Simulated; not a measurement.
A structure file:

```
Si O
1.0
     5.32531    0.00000    0.00000
    -2.66266    4.61185    0.00000
     0.00000    0.00000    5.54109
Si O
3 6
Direct
  0.00000 0.50000 0.33333
  0.50000 0.50000 0.66667
  0.50000 0.00000 0.00000
  0.58350 0.79175 0.83333
  0.79175 0.58350 0.50000
  0.79175 0.20825 0.16667
  0.41650 0.20825 0.83333
  0.20825 0.41650 0.50000
  0.20825 0.79175 0.16667
```

**Summarise the structure in words.**

The formula is SiO₂. It belongs to space group P6_422 (No. 181) and has a primitive hexagonal lattice. The cell comprises 3 formula units: 3 Si, 6 O. Si is coordinated by four O in a tetrahedral arrangement at 1.67 Å. O bonds to two Si in a bent arrangement at 1.67 Å. The bonds build a three-dimensional framework.

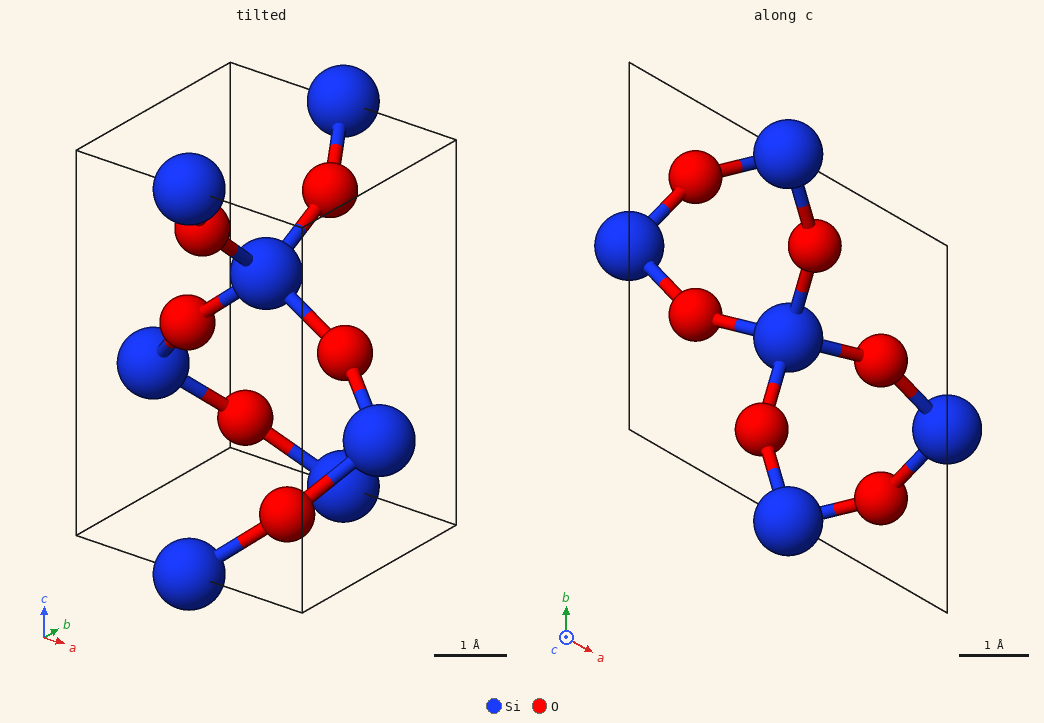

A ball-and-stick rendering, viewed slightly off an axis and along the c axis. The wireframe shows the conventional unit cell. Colours: silicon blue, oxygen red.

Origin of the cell: a structure listed in the Materials Project. The cell was then strained or its atoms displaced on purpose. It went into a calculation with the program.

At this level of theory the run's own cell isn't at rest (stretched, at -16 GPa and force components up to 0.8 eV/Å), so its distances can differ from those at equilibrium, the more so the softer the solid.

Time and hardware: the r2SCAN single point behind this (9 atoms in its input) took 8.5 s (wall time) on 2 threads of Arm Neoverse V2, with a peak memory of 0.62 GiB. The command was `dft run input.yaml --threads 2 --pin off --max-ram 5120MiB --backend cpu --events-out ev --progress --plain --runs-dir out`. The host was shared, and the program was a development build.
